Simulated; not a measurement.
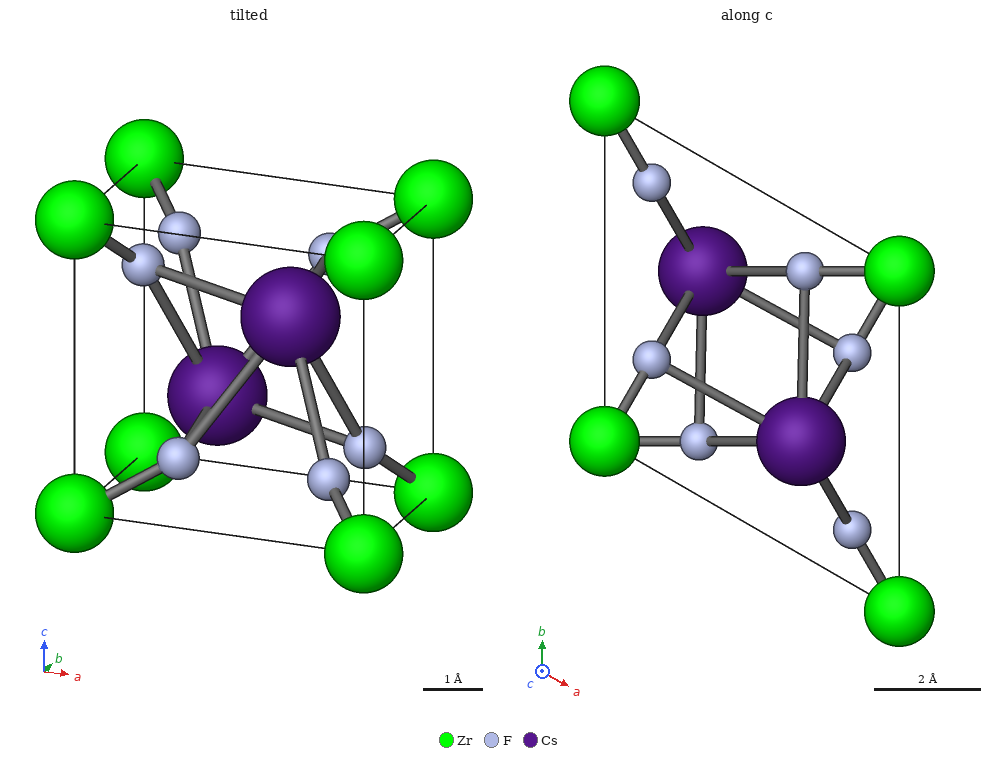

Drawn in the ball-and-stick manner and seen slightly off an axis and along the c axis. The frame is the conventional unit cell; atoms at its boundary are shown with their periodic copies. Cell: a = 6.47 Å, b = 6.47 Å, c = 5.06 Å, α = 90.00°, β = 90.00°, γ = 120.00°.

This is a structure as deposited in the Crystallography Open Database, scaled to 103.0 % of the listed volume, not relaxed. The program was used for an electronic-structure calculation on it.

> Caption:

The solid is Cs2ZrF6. Its lattice is primitive hexagonal, its space group P-3m1 (No. 164). Atoms per cell: 9 (2 Cs, 1 Zr, 6 F). The coordination shell of Zr holds six F in a distorted octahedral arrangement at about 2.1 Å. The neighbours of F are four Cs and one Zr (about 3.2 to 3.3 Å to Cs, 2.1 Å to Zr). About every Cs there are twelve F at about 3.2 to 3.3 Å. With all bonds counted the structure is a three-dimensional framework. Leaving out the bonds to Cs, what remains is separate ZrF6 groups.

The numbers come from DFT, PAW plane waves, PBE, using plane waves up to 420 eV, k-points about 0.25 Å⁻¹ apart, Fermi-Dirac smearing of 0.1 eV, no spin polarisation.

> Does it come out as a metal, or with a gap?

An insulator at this level, with a gap of 6.17 eV on the k-mesh.

> How charged are the atoms, by the Bader scheme?

Cs +0.93 e; Zr +2.76 e; F -0.77 e.

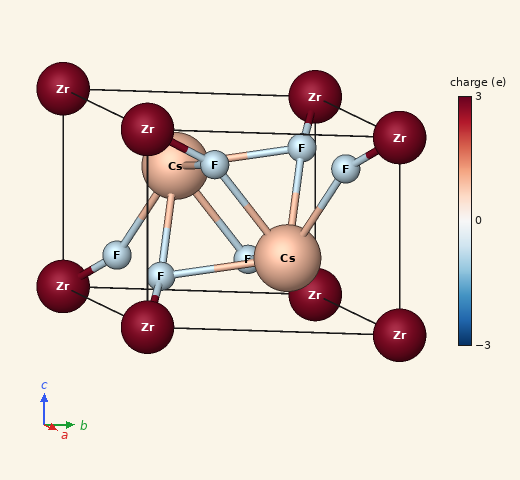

The atoms coloured by those charges. The run's cell of 9 atoms is drawn, so axes and origin can differ from the first picture.

> Is this the optimised geometry for these settings?

No. The largest force is 0.67 eV/Å, on F. The pressure is -0.5 GPa. The stress isn't hydrostatic: its largest component is 1.5 GPa in size.

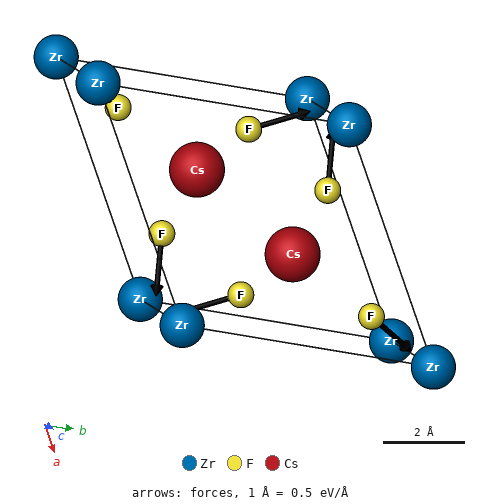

The forces as arrows. The run's cell of 9 atoms is drawn, so axes and origin can differ from the first picture.

Run time: the run behind this (9 atoms in its input) took 72 s on one thread (processor not recorded). The program was a development build.
